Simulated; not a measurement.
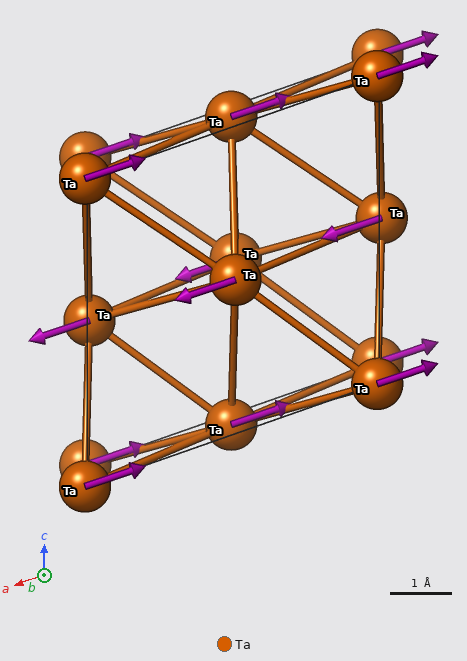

This is a relaxation of a crystal of Ta (set up in P-1). The starting structure is drawn; purple arrows show the displacements, 30 times their true length.

A ball-and-stick model of the larger cell on standard axes (2 times the calculation's cell), seen from a free direction.

Case: all atoms moved at random, sigma 0.02 Å for each component; relaxed back.

Theory: DFT PBEsol, scalar-relativistic, plane waves, PAW. Set-up: plane-wave cutoff 420 eV; k-point mesh 12 × 12 × 14; occupations gaussian; smearing width 0.15 eV; no spin polarisation; atoms relaxed in a fixed cell; force threshold 0.01 eV/Å; at most 80 steps.

Question: What did the optimiser do to the structure, and how much energy did it gain?

Answer: The largest moves, 0.036 Å, are those of Ta atoms. The cell doesn't change. Near-neighbour distances that change, for instance: Ta–Ta 2.999 → 2.955 Å, Ta–Ta 2.908 → 2.950 Å, Ta–Ta 2.964 → 2.953 Å, Ta–Ta 2.943 → 2.952 Å. Within 0.06 Å the space group is C2/m at the start and Fm-3m at the end; at a tighter tolerance it can be lower. Over 2 accepted moves (3 points after the start) the energy falls by 0.7 meV per atom. Largest force component: 0.038 eV/Å at the start, 0.0014 eV/Å at the end. 1 step only repeated the SCF at the same geometry. The run took 68 s on 2 threads of Arm Neoverse V1, on a shared host, peak memory 0.77 GiB.
